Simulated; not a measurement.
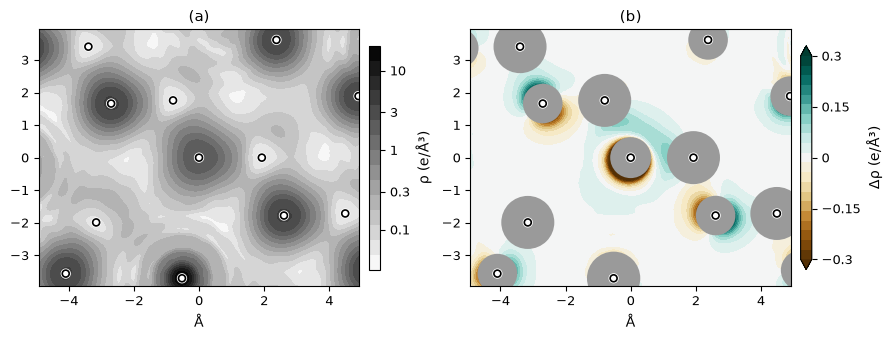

A point defect in Al3GaN4, in a 64-site supercell (relaxed): (a) valence pseudo-density and (b) its difference from the perfect crystal, on a plane through the defect site (centre) and two of its neighbours; periodic copies of the defect may show near the edges. Circles mark nuclei; grey discs cover the cores in (b).

Host space group Pm; k mesh 2×2×1, Gaussian smearing of 0.05 eV; spin-polarised. The host cell comes from a database of computed structures, not from a measurement. Periodic copies of the defect are only 8.0 Å apart, so its states may overlap. The defect started at one place with small seeded moments; other sites and spin states weren't tried.

Computed with an electronic-structure code, DFT PBE, scalar-relativistic, plane waves, PAW.

> Which defect is it: C on a nitrogen site, a gallium vacancy or an aluminium vacancy?

C on a nitrogen site: the site holds an atom whose density differs from that of its host twins. Counted by group (filled d shells left out), the cell holds 1 valence electron fewer than the perfect one, and a moment of 1.0 μB.

Run times: 110 s (neutral defect) and 5.6 s (perfect supercell), on 8 threads of Arm Neoverse V2 (shared host).
